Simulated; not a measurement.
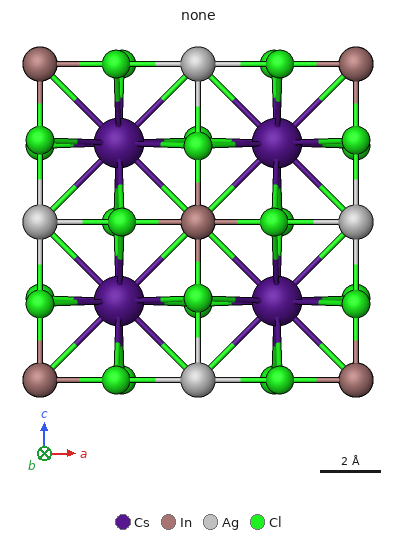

Solid Cs$_{2}$InAgCl$_{6}$ (set up in Fm-3m), relaxed (cell and atoms) with several dispersion corrections. The picture shows the result with none. The picture is a ball-and-stick view of the conventional cell (4 times the calculation's cell), seen along the b axis. Lengths and directions refer to the drawn axes.

Computed with an electronic-structure code: PBE, built-in PAW. (plane-wave cutoff 420 eV; k-point mesh 5 × 5 × 5; occupations fermi-dirac; smearing width 0.05 eV; no spin polarisation; cell and atoms relaxed; force threshold 0.01 eV/Å)

```json
{"dispersion correction": "none", "volume (Å³/atom)": "30.314", "a (Å)": "10.664"}
{"dispersion correction": "D4", "volume (Å³/atom)": "29.179", "a (Å)": "10.529"}
{"dispersion correction": "D3(BJ)", "volume (Å³/atom)": "29.004", "a (Å)": "10.508"}
{"dispersion correction": "D3(BJ)-ATM", "volume (Å³/atom)": "?", "a (Å)": "?"}
```

### One row is withheld. What does the calculation give there?

With D3(BJ)-ATM the volume falls between D3(BJ) (29.004) and D4 (29.179). The calculation gives 29.153 Å³/atom (a = 10.526 Å). In order of volume: D3(BJ) < D3(BJ)-ATM < D4 < none; the spread is 4.5 %.

Each member starts from this one structure; whether another phase lies lower wasn't checked.

Time and hardware: 4 timed runs behind this (inputs of 10 atoms) needed 16 to 19 s of wall time each, on 4 threads of Arm Neoverse V1. Of these: PBE+D3(BJ) cell relaxation, 16 s; PBE cell relaxation, 18 s; PBE+D4 cell relaxation, 19 s. The times give a sense of scale, and aren't a controlled comparison. The hosts were shared, and the program was a development build.
